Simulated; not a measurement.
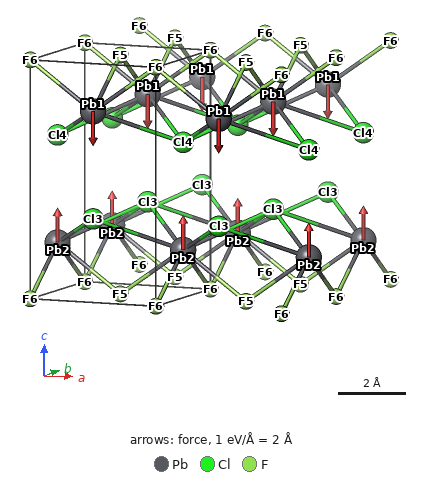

Starting geometry of a crystal of PbClF (set up in P4/nmm) with the computed forces as red arrows. Style: ball-and-stick. Shown: the cell of the calculation, repeated 2 × 2 × 1 with one cell outlined, slightly off an axis.

The run lets cell and atoms move.

The calculation used Kohn-Sham DFT of a periodic cell, PBE, built-in PAW.

Input
```yaml
crystal:
  lattice:
    - [4.106, 0.0, 0.0]
    - [0.0, 4.106, 0.0]
    - [0.0, 0.0, 7.23]
  atoms:
    - { symbol: Pb, position: [0.5, 0.0, 0.8] }
    - { symbol: Pb, position: [0.0, 0.5, 0.2] }
    - { symbol: Cl, position: [0.5, 0.0, 0.35] }
    - { symbol: Cl, position: [0.0, 0.5, 0.65] }
    - { symbol: F, position: [0.5, 0.5, 0.0] }
    - { symbol: F, position: [0.0, 0.0, 0.0] }
hamiltonian:
  xc: pbe
  pseudopotentials: { kind: paw }
kpoints:
  mp_grid: { grid: [7, 7, 4] }
scf:
  occupations: { method: fermi_dirac, width: 0.05 }
output:
  forces: true
  stress: true
  eigenvalues: true
relax:
  f_tol: 0.01
  max_steps: 40
  cell: { stress_tol: 0.05 }
```

Command:
```bash
dft run input.yaml --threads 2 --pin off --max-ram 5632MiB --backend cpu --events-out ev --progress --plain --runs-dir out
```

What follows when this structure is relaxed?

It isn't relaxed: the largest force vector, on Pb atoms, is 0.53 eV/Å. The atoms end up moving mostly along the starting forces (cosine between the two patterns 0.96). The largest moves relative to the cell, 0.038 Å, are those of Pb1 and Pb2. Pb1 goes along −c. Largest moves by element: Pb 0.038 Å, Cl 0.014 Å. F stays in place. Cell: a = b 4.106 → 4.147 Å (+1.0 %), c 7.230 → 7.377 Å (+2.0 %). Volume +4.1 %. Some distances before and after: Pb1–F5 2.511 → 2.567 Å, Pb1–Cl4 3.099 → 3.126 Å. The space group stays P4/nmm (No. 129). Over 5 accepted moves (7 points after the start) the energy falls by 64.0 meV per cell of the calculation. Largest force component: 0.53 eV/Å at the start, 0.008 eV/Å at the end. The pressure goes from 2.91 to 0.02 GPa. At 2 points the geometry stayed and the basis and grid were re-selected for the new cell (energy shift of 7.4 meV per cell of the calculation at most each time). The run took 100 s on 2 threads of Intel(R) Xeon(R) Processor @ 2.50GHz (Skylake/Cascade Lake), with other jobs on the host, peak memory 0.48 GiB.
